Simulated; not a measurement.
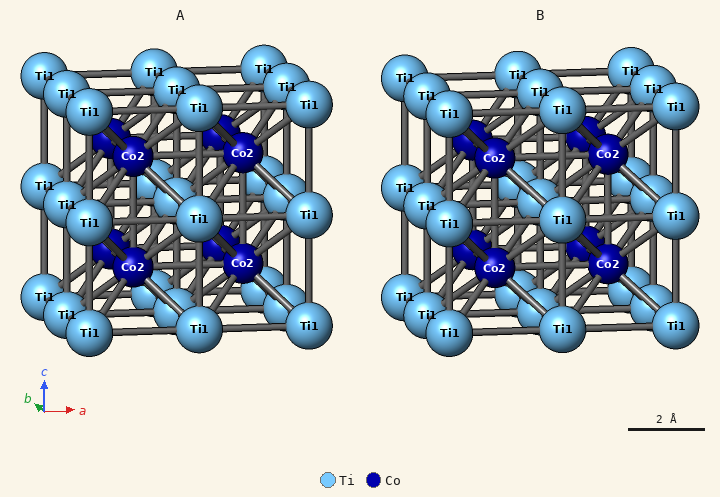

Two geometries of crystalline TiCo (set up in Pm-3m): one is the relaxed structure, the other was perturbed away from it. Style: ball-and-stick. Shown: the cell of the calculation, repeated 2 × 2 × 2 with one cell outlined, slightly off an axis.

Level of theory: DFT PBE, scalar-relativistic, plane waves, PAW. Set-up: plane-wave cutoff 420 eV; k-point mesh 18 × 18 × 18; occupations gaussian; smearing width 0.1 eV; collinear spin.

### Which is the distorted one, and what does the distortion cost?

Structure B is the perturbed one. Uniaxial strain along a, +3.0 %, is applied. The b and c axes and the atoms are relaxed. The drawn cell changes as follows: a 2.986 → 3.075 Å (+3.0 %), b = c 2.986 → 2.957 Å (−1.0 %); the volume changes by +1.0 %. No atom moves by more than 0.005 Å relative to the cell. Among the bonded contacts that change: Ti–Ti 2.986 → 2.957 to 3.075 Å, Co–Co 2.986 → 2.957 to 3.075 Å, Co–Ti 2.586 → 2.595 Å. The space group (tolerance 0.01 Å) goes from Pm-3m (No. 221) to P4/mmm (No. 123). Energy change: +6.4 meV per atom. Pressure: −0.1 GPa before, −1.7 GPa after. The principal stresses (compression positive) are −5.0 GPa along a and none across it. The absolute magnetisation per cell goes from 1.10 to 1.11 μB (net moment 0.87 and 0.87 μB).

Wall time of the runs with 2 atoms in the input, where recorded: PBE single point, 12 s on one thread of Intel Xeon 6975P-C (Granite Rapids); PBE cell relaxation, 3.2 min on one thread of Arm Neoverse V2. Each time covers all that its run computed. The hosts were shared with other jobs. The program was a development build.
